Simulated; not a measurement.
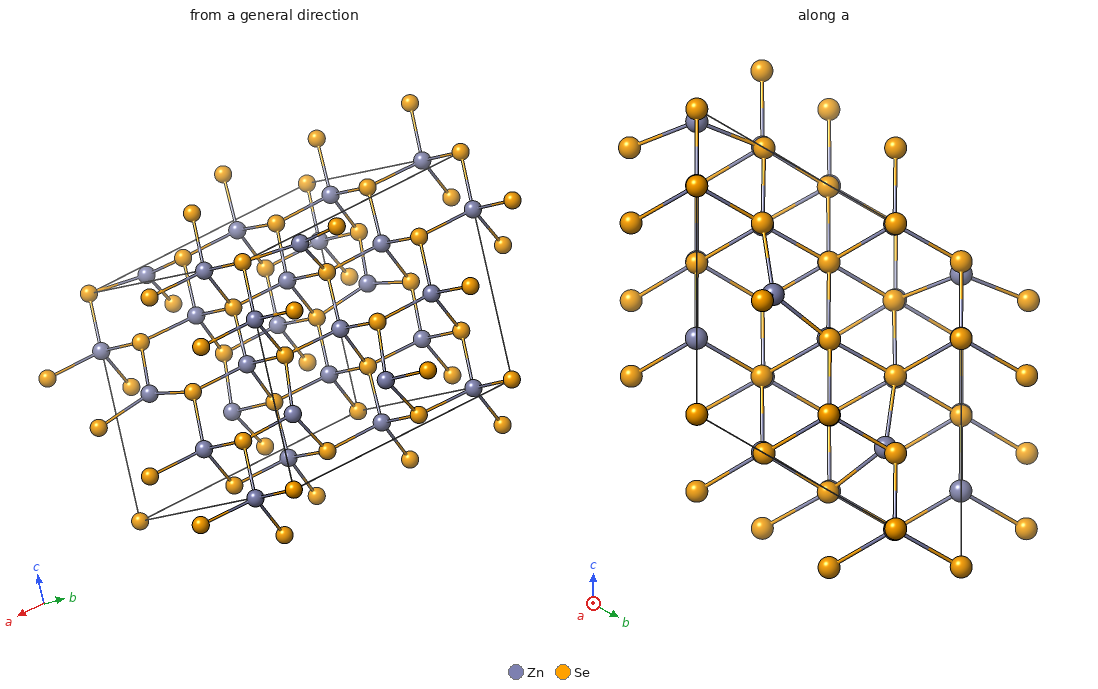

This ball-and-stick model is shown from a general direction and along the a axis. The parallelepiped is the simulation cell. Some atoms of the next cells are drawn as well.

Bonds shown: Se–Zn up to 3.10 Å (cut-off distances).

The composition is Zn$_{16}$Se$_{15}$.

Which atoms are bonded to Se?

Each Se has four Zn in a distorted tetrahedral arrangement.

What is the topology of the bonding, in broad terms?

The bonds build a three-dimensional framework.

Starting structure: a structure listed in the Materials Project, repeated into a supercell with a point defect put in. The atoms were relaxed in a fixed cell with DFT PBE, scalar-relativistic, plane waves, PAW.

The PBE relaxation behind this (31 atoms in its input) took 20 min of wall time on 8 threads of Arm Neoverse V1, with a peak memory of 8.5 GiB. The host was shared with other jobs. The program was a development build.
